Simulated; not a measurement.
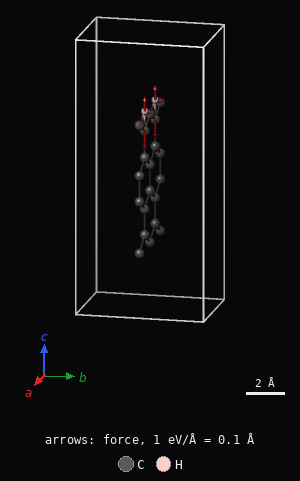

Starting geometry of a slab of composition HC₈ (cut from the P6/mmm phase) with the computed forces as red arrows. A ball-and-stick model of the 2 repeat of the cell, with the vacuum cut short, seen slightly off an axis.

Case: H put at a top C site. The slab is the (1 0 0) face of C with H on it. 4 atoms are held fixed.

These are results of DFT PBEsol, scalar-relativistic, plane waves, PAW, not measurements.

Input
```yaml
crystal:
  lattice:
    - [2.458814022, 0.0, 0.0]
    - [0.0, 8.5228814198, 0.0]
    - [0.0, 0.0, 26.0979846874]
  atoms:
    - { symbol: C, position: [0.0, 0.0, 0.3256956467] }
    - { symbol: C, position: [0.5, 0.0, 0.3528930904] }
    - { symbol: C, position: [0.5, 0.0, 0.4072879777] }
    - { symbol: C, position: [0.0, 0.0, 0.4344854214] }
    - { symbol: C, position: [0.0, 0.0, 0.4894078329] }
    - { symbol: C, position: [0.5, 0.0, 0.5160372344] }
    - { symbol: C, position: [0.5, 0.0, 0.5724452402] }
    - { symbol: C, position: [0.0, 0.0, 0.5961494183] }
    - { symbol: H, position: [0.5, 0.0, 0.6137753004] }
basis:
  ecutwfc: 420
kpoints:
  mp_grid: { grid: [12, 4, 1] }
hamiltonian:
  xc: pbesol
scf:
  occupations: { method: gaussian, width: 0.1 }
output:
  forces: true
  eigenvalues: true
  write_density: true
  write_potential: true
  elf: true
  volumetric_format: npy
relax:
  adjacent_minimum: "off"
  f_tol: 0.03
  max_steps: 70
  constraints: [{ sites: [0, 1, 2, 3] }]
efield:
  axis: 3
  dipole_correction: true
  ramp_width: 0.04
```

Command:
```bash
dft run input.yaml --threads 1 --pin off --max-ram 2560MiB --backend cpu --events-out ev --progress --plain --runs-dir out
```

> Is this structure relaxed? If not, where do the atoms go?

It isn't relaxed: the largest force vector, on C7, is 10.63 eV/Å. The final displacements follow the starting forces only in part (cosine between the two patterns 0.66). After 6 geometry steps the energy has fallen by 1.920 eV per cell of the calculation. The largest force component left free by the constraints goes from 11 to 0.0041 eV/Å. H9 moves most: 0.58 Å. By element the largest moves are H 0.58 Å, C 0.09 Å. The cell doesn't change. Among the contacts that change: C7–H9 1.079 → 1.683 Å, C8–H9 1.313 → 1.552 Å, C7–C8 1.376 → 1.433 Å, C6–C7 1.472 → 1.440 Å. Near contacts open: C7–H9 (1.08 → 1.68 Å). Among the angles between lasting bonds that change: C8–C7–C8 126.6° → 118.2°, C6–C7–C8 116.7° → 120.9°.

Limits of the set-up: the periodic images lie only 2.5 Å apart, so the values are limited by the cell's size.

Cost: the PBEsol relaxation behind this (9 atoms in its input) took 3.2 min on one thread of Intel Xeon Platinum 8488C (Sapphire Rapids), with a peak memory of 0.74 GiB. The host was shared, so the time is rough. The program was a development build.
